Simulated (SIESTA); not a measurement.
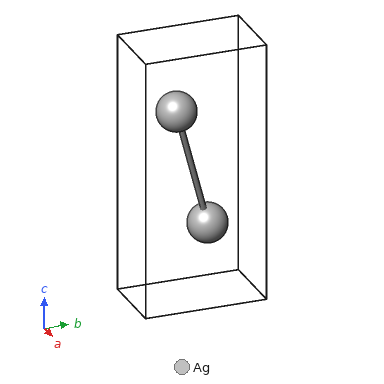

System: Ag, space group P6_3/mmc (No. 194). The picture shows the conventional cell.

Structure:
```yaml
crystal:
  lattice:
    - [2.93000, 0.00000, 0.00000]
    - [-1.46500, 2.53745, 0.00000]
    - [0.00000, 0.00000, 4.79000]
  atoms:
    - { symbol: Ag, position: [0.66667, 0.33333, 0.75000] }
    - { symbol: Ag, position: [0.33333, 0.66667, 0.25000] }
```

Calculation (SIESTA 5.4.2): DFT in numerical atomic orbitals with pseudopotentials, no spin polarisation; energies at scaled volumes of the given cell, shape and fractions fixed, counted from the fit's minimum, third-order Birch-Murnaghan fit. Level: PBEsol.

- k mesh: 10×10×6
- occupations: Fermi–Dirac
- smearing width: 0.05 eV
- potentials: PseudoDojo 0.4 standard, converted to PSML, two zetas on semicore shells
- program settings: basis DZP, mesh cutoff 800 Ry

Predict the energy and pressure against volume. The volume takes the values 16.74, 17.09, 17.45, 17.81, 18.16, 18.52, 18.87 Å³/atom.

A third-order Birch–Murnaghan fit gives V0 = 16.80 Å³/atom, B0 = 123 GPa and B′ = 5.2. The energy rises from 0.08 meV/atom at volume 16.74 Å³/atom to 77.25 meV/atom at 18.87 Å³/atom. The pressure falls from 0.54 GPa at volume 16.74 Å³/atom to −10.51 GPa at 18.87 Å³/atom, and changes sign near 16.81 Å³/atom.

| volume (Å³/atom) | energy (meV/atom) | pressure (GPa) |
| --- | --- | --- |
| 16.74 | 0.08 | 0.54 |
| 17.09 | 1.93 | −2.10 |
| 17.45 | 8.99 | −4.20 |
| 17.81 | 20.51 | −6.11 |
| 18.16 | 36.07 | −7.87 |
| 18.52 | 55.24 | −9.29 |
| 18.87 | 77.25 | −10.51 |

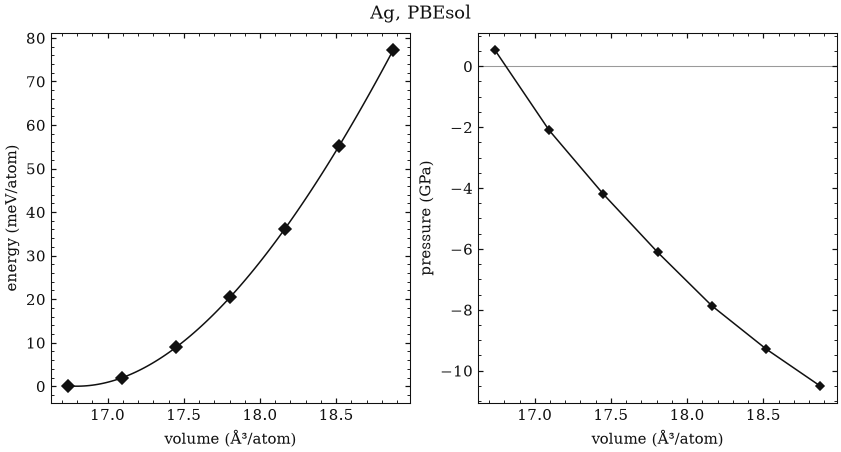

Limits of the calculation: the fit and the printed pressures may not fully agree, or the minimum may lie near the end of the range; mulliken charges mean little with such far-reaching orbitals; short basis over semicore shells; the atomic fractions, and in a volume scan the shape, are frozen while scaling, which makes layered, chain and framework solids too stiff.

Timing: the PBEsol equation of state behind this (2 atoms in its input) needed 4.1 min on one thread of Arm Neoverse V2. The host was shared, so the time is rough.
